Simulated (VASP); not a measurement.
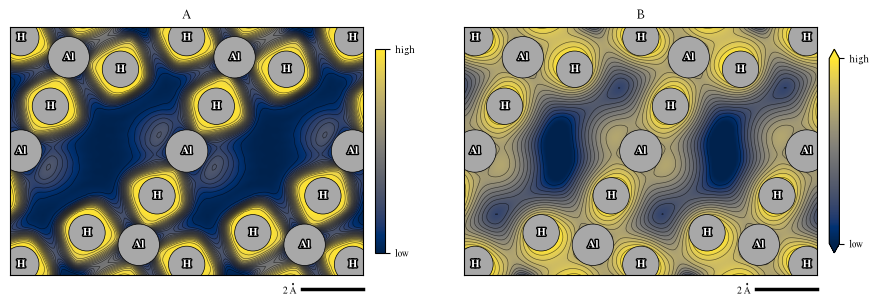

AlH3: 2 fields on the (001) plane of the conventional cell, with unlabelled colour scales. Grey discs cover the atomic cores.

Space group Pnnm.

Computed with Kohn-Sham DFT of a periodic cell, PBE, VASP PAW PBE potentials, recommended (VASP).

> The panels show electron localisation function and valence pseudo-density in some order. Assign them.

Panel A: electron localisation function. Panel B: valence pseudo-density. From the grid: Al–H (1.68 Å): ρ is about 0.33 e/Å³ halfway; the ELF climbs to about 1 towards the hydrogen. Al–H (1.72 Å): ρ is about 0.35 e/Å³ halfway; the ELF climbs to about 1 towards the hydrogen.

The PBE single point behind this (24 atoms in its input) took 11 min of wall time on one MPI rank of AMD EPYC 7R43 (Zen 3). The command was `mpirun -np 1 vasp_std > vasp.out`. The host was shared with other jobs.
